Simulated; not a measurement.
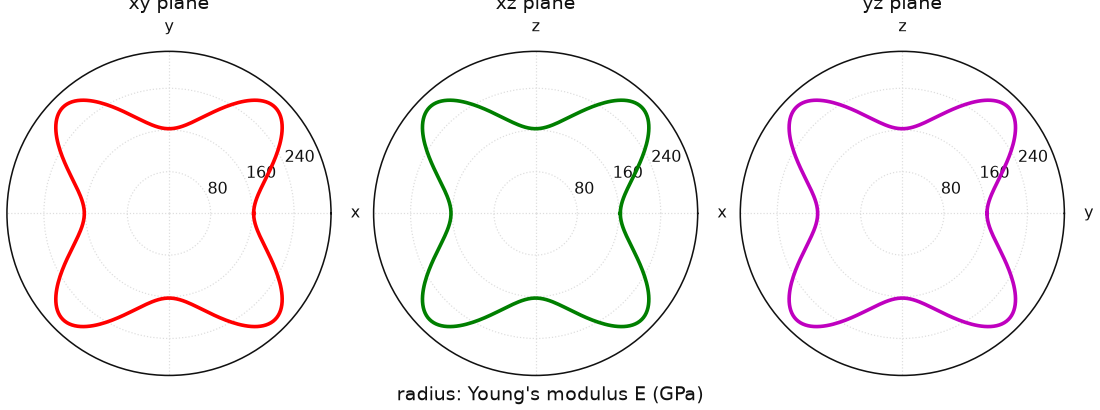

The picture above shows the Young's modulus as a function of direction in the xy, xz and yz planes for GaN, space group F-43m (No. 216).

Starting cell:
```xyz
2
Lattice="0.0000 2.2103 2.2103 2.2103 0.0000 2.2103 2.2103 2.2103 0.0000" Properties=species:S:1:pos:R:3 pbc="T T T"
Ga    0.0000    0.0000    0.0000
N     3.3155    3.3155    3.3155
```

Computed with an electronic-structure code: elastic stress-strain coefficients at zero temperature from small strains of the given cell, Voigt order xx yy zz yz xz xy, Cartesian axes of the cell vectors; plane waves with PAW datasets, Γ-centred k mesh. Level: PBEsol, no spin polarisation.

```csv
setting,value
wave cutoff,420 eV
k mesh,10×10×10
occupations,fixed
ions,relaxed
strain amplitude,0.002
```

This calculation gives: bulk modulus 235.0 GPa, shear modulus 106.3 GPa, least Young's modulus over all directions 162.4 GPa and largest 387.6 GPa.

Now the cell is expanded by 2.7 % in volume, to 11.09 Å³/atom. How do these quantities change?

The bulk modulus falls from 235.0 to 209.9 GPa (−11 %), the shear modulus hardly changes (106.3 and 106.3 GPa), the least Young's modulus over all directions rises from 162.4 to 165.2 GPa (+1.7 %) and the largest falls from 387.6 to 373.9 GPa (−3.5 %). The shift of the bulk modulus amounts to a pressure derivative K′ = −d ln K/d ln V of 4.18.

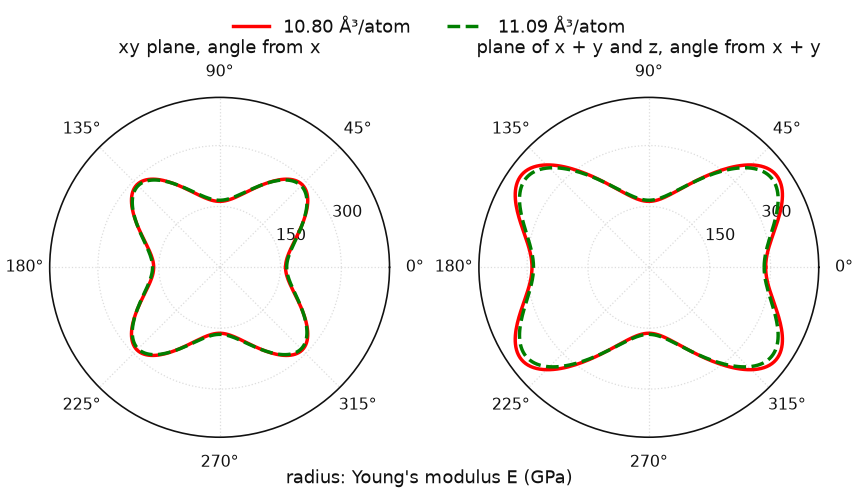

The two results together.

Cost: of two timed runs behind this (PBEsol elastic-constant; inputs of 2 atoms), the shorter took 59 s of wall time and the longer 61 s, on one thread of Intel Xeon Platinum 8488C (Sapphire Rapids). Launch command: `dft run input.yaml --threads 1 --pin off --max-ram 3072MiB --backend cpu --events-out ev --progress --plain --runs-dir out`. The hosts were shared, so the times are rough. The program was a development build.
